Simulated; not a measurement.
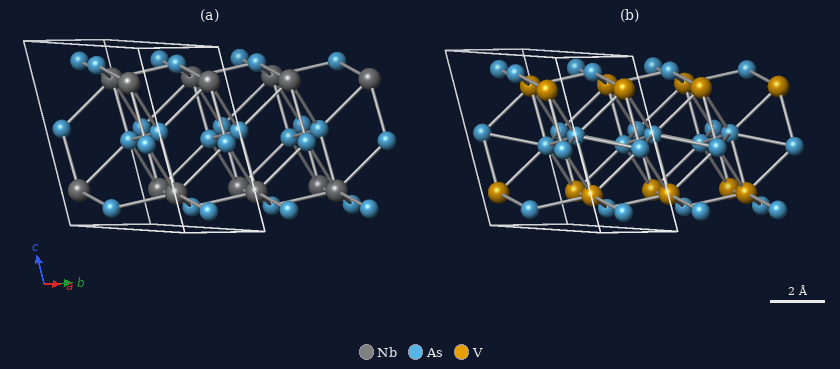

Left: solid NbAs2 (set up in C2/m). Right: the same structure after one change, at the same scale. The picture is a ball-and-stick view of the conventional cell (2 times the calculation's cell), repeated 1 × 3 × 1 with one cell outlined, seen from a free direction. Lengths and directions refer to the drawn axes.

Computed with DFT PBEsol, scalar-relativistic, plane waves, PAW. Set-up: plane-wave cutoff 420 eV; k-point mesh 12 × 12 × 6; occupations gaussian; smearing width 0.1 eV; no spin polarisation.

**What was changed?**

Every niobium atom is replaced by vanadium, which gives VAs$_{2}$. Cell and atoms are relaxed again (to zero pressure within 0.1 GPa, forces under 0.01 eV/Å).

**And its effect?**

The volume per atom goes from 17.71 to 15.56 Å³. It is metallic before and after. The drawn cell changes as follows: a 9.333 → 8.995 Å (−3.6 %), b 3.361 → 3.233 Å (−3.8 %), c 7.773 → 7.404 Å (−4.7 %), β 119.4° → 119.9°; the volume changes by −12.1 %. The space group stays C2/m (No. 12).

Timing: one of the runs behind this, the PBEsol cell relaxation (6 atoms in its input), took 4.3 min of wall time on one thread of Arm Neoverse V1, with a peak memory of 1 GiB. The host was shared with other jobs. The program was a development build.
